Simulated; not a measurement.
System: HCl, space group I4mm (No. 107).

The given structure:
```
H Cl
1.0
    -1.68788    1.68788    2.36056
     1.68788   -1.68788    2.36056
     1.68788    1.68788   -2.36056
H Cl
1 1
Direct
  0.69576 0.69576 0.00000
  0.97224 0.97224 0.00000
```

How it was computed, with an electronic-structure code: optical phonons of an insulator on the approach to the zone centre along x, y and z with the field of polar modes, imaginary frequencies are negative; plane waves with PAW datasets. Level: PBEsol, no spin polarisation.

```tsv
setting	value
wave cutoff	420 eV
k mesh	8×8×8
occupations	fixed
pressure	6 GPa
```

What does the calculation give for the polar optical modes, transverse and longitudinal, for each direction of approach to the zone centre?

Along x the polar lines lie at 147.4, 378.3, 2688.2 cm⁻¹; along y the polar lines lie at 147.4, 378.3, 2688.2 cm⁻¹; along z the polar lines lie at 147.4, 2734.6 cm⁻¹ (lines above 2 % of the strongest).

```tsv
at	frequency (cm⁻¹)	degeneracy	dipole strength ((D/Å)²/amu)
x	147.4	1	4.72
x	378.3	1	4.72
x	2688.2	1	10.2
y	147.4	1	4.72
y	378.3	1	4.72
y	2688.2	1	10.2
z	147.4	2	9.44
z	2734.6	1	10.2
```

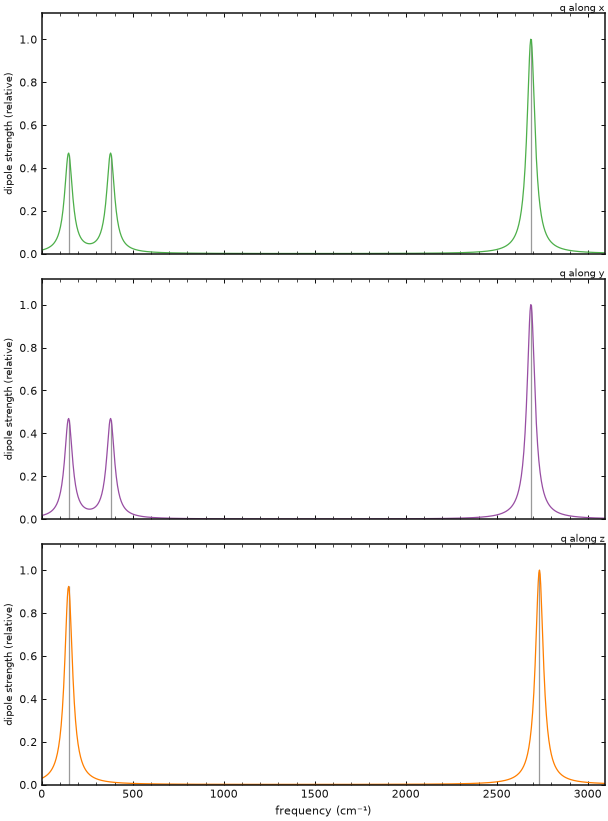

Lines are broadened by Lorentzians of 53 cm⁻¹ full width; each panel is scaled to its strongest line.

The PBEsol phonon run behind this needed 17 s on one thread (processor not recorded). The program was a development build.
